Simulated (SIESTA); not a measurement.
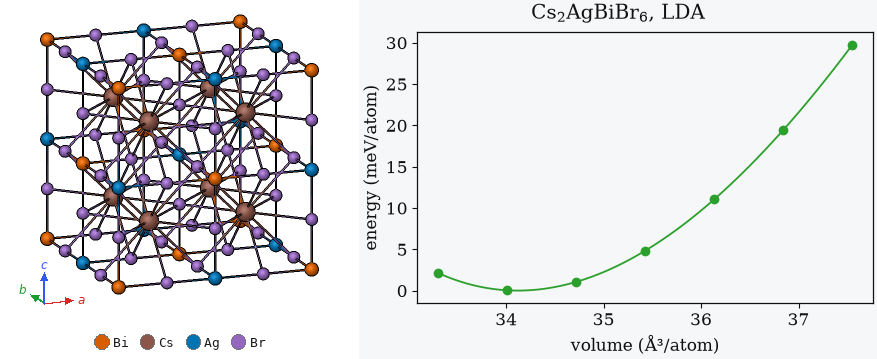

The picture above shows the energy against volume for Cs₂AgBiBr₆, space group Fm-3m (No. 225). The conventional cell is drawn beside the plot.

Starting cell:
```yaml
crystal:
  lattice:
    - [0.00000, 5.61610, 5.61610]
    - [5.61610, 0.00000, 5.61610]
    - [5.61610, 5.61610, 0.00000]
  atoms:
    - { symbol: Bi, position: [0.00000, 0.00000, 0.00000] }
    - { symbol: Cs, position: [0.75000, 0.75000, 0.75000] }
    - { symbol: Cs, position: [0.25000, 0.25000, 0.25000] }
    - { symbol: Ag, position: [0.50000, 0.50000, 0.50000] }
    - { symbol: Br, position: [0.74945, 0.74945, 0.25055] }
    - { symbol: Br, position: [0.25055, 0.25055, 0.74945] }
    - { symbol: Br, position: [0.74945, 0.25055, 0.25055] }
    - { symbol: Br, position: [0.74945, 0.25055, 0.74945] }
    - { symbol: Br, position: [0.25055, 0.74945, 0.74945] }
    - { symbol: Br, position: [0.25055, 0.74945, 0.25055] }
```

Computed with SIESTA 5.4.2: DFT in numerical atomic orbitals with pseudopotentials, no spin polarisation; energies at scaled volumes of the given cell, shape and fractions fixed, counted from the fit's minimum, third-order Birch-Murnaghan fit. Level: LDA.

| setting | value |
| --- | --- |
| k mesh | 3×3×3 |
| occupations | Fermi–Dirac |
| smearing width | 0.05 eV |
| potentials | PseudoDojo 0.4 standard, converted to PSML, two zetas on semicore shells |
| program settings | basis DZP, mesh cutoff 800 Ry |

This calculation gives: equilibrium volume 34.12 Å³/atom and bulk modulus 33.2 GPa.

Now the level changes from LDA to PBEsol. How do these quantities change?

The equilibrium volume rises from 34.12 to 35.78 Å³/atom (+4.9 %) and the bulk modulus falls from 33.2 to 28.5 GPa (−14 %).

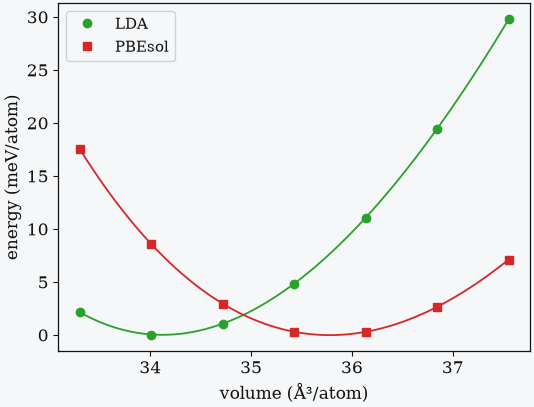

The two results together.

For both, limits of the calculation: mulliken charges of long orbitals; short basis over semicore shells; spin-orbit coupling left out, heavy elements.

V0 and the bulk modulus come from third-order Birch–Murnaghan fits.

Wall times with 10 atoms in the input: LDA single point (7 runs), 1.9 to 2.3 min each; PBEsol single point (7 runs), 3.9 to 5.2 min each; LDA equation of state, 15 min; PBEsol equation of state, 33 min. They ran on one thread of Arm Neoverse V2 or Intel Xeon Platinum 8488C (Sapphire Rapids). This isn't a like-for-like benchmark. The hosts were shared with other jobs, which can slow a run.
